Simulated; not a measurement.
Cell and atoms:

```
Al Sb Ga N
1.0
     6.42749    0.00000    0.00000
    -3.21375    5.56637    0.00000
     0.00000    0.00000    5.26931
Al Sb Ga N
3 1 4 8
Direct
  0.83253 0.16747 0.00276
  0.33494 0.16747 0.00276
  0.83253 0.66506 0.00276
  0.33333 0.66667 0.04043
  0.00000 0.00000 0.50398
  0.50597 0.01194 0.50154
  0.50597 0.49403 0.50154
  0.98806 0.49403 0.50154
  0.00000 0.00000 0.12069
  0.52011 0.04021 0.13014
  0.52011 0.47989 0.13014
  0.95979 0.47989 0.13014
  0.83479 0.16521 0.63971
  0.33042 0.16521 0.63971
  0.33333 0.66667 0.45803
  0.83479 0.66958 0.63971
```

Question: What crystal do these data define?

Answer: It has the composition Al3Ga4SbN8. The atoms follow space group P3m1 (No. 156); the Bravais lattice is primitive hexagonal. Atoms per cell: 16 (3 Al, 4 Ga, 1 Sb, 8 N). The coordination shell of Al holds four N in a distorted tetrahedral arrangement at 1.87 to 1.97 Å. Sb is linked to four N at 2.13 to 2.20 Å. About every Ga there are four N in a distorted tetrahedral arrangement at 1.94 to 2.02 Å. Numbers of contacts at bonding distance: N 4. The bonds build a three-dimensional framework.

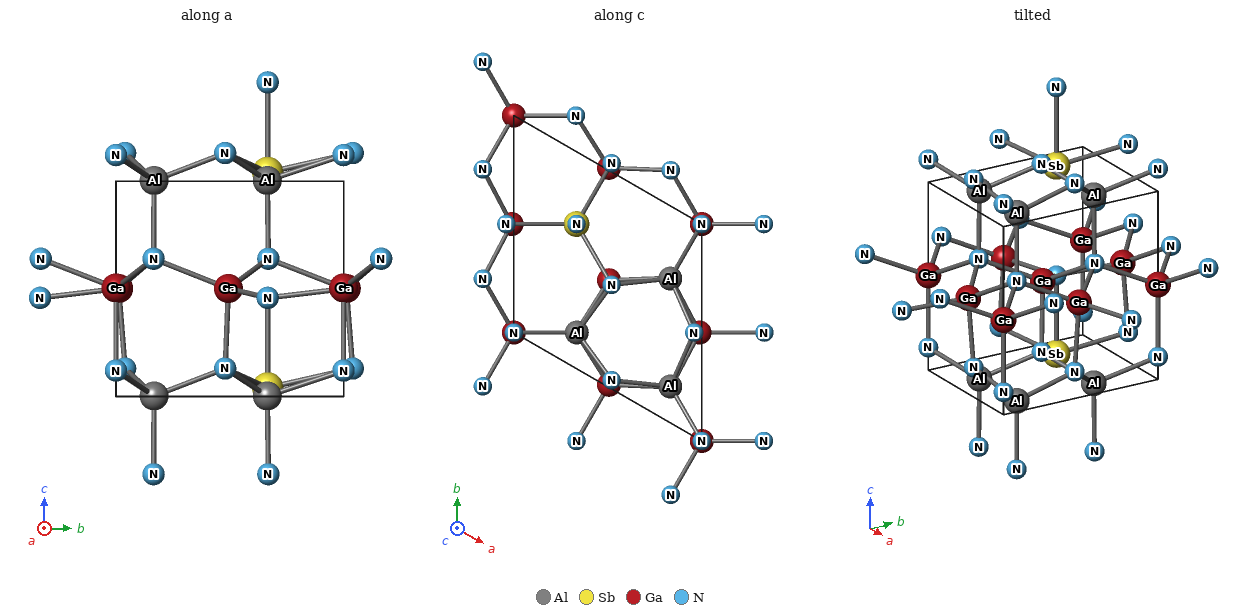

Ball-and-stick representation of a periodic structure, projected along the a axis, along the c axis and slightly off an axis. Thin lines show the conventional unit cell, with boundary atoms drawn in all their periodic places. Some neighbours outside the box are added.

The structure comes from a structure listed in the Materials Project, with elements exchanged, so it need not be a known form of the compound. What is shown is the relaxed result from DFT r2SCAN, scalar-relativistic, plane waves, PAW.

Timing: the r2SCAN cell relaxation behind this (16 atoms in its input) took 3 min (wall time) on 2 threads of virtual AMD Turin (Zen 5), with a peak memory of 1.2 GiB. Command: `dft run input.yaml --threads 2 --pin off --max-ram 5120MiB --backend cpu --events-out ev --progress --plain --runs-dir out`. The host was shared, and the program was a development build.
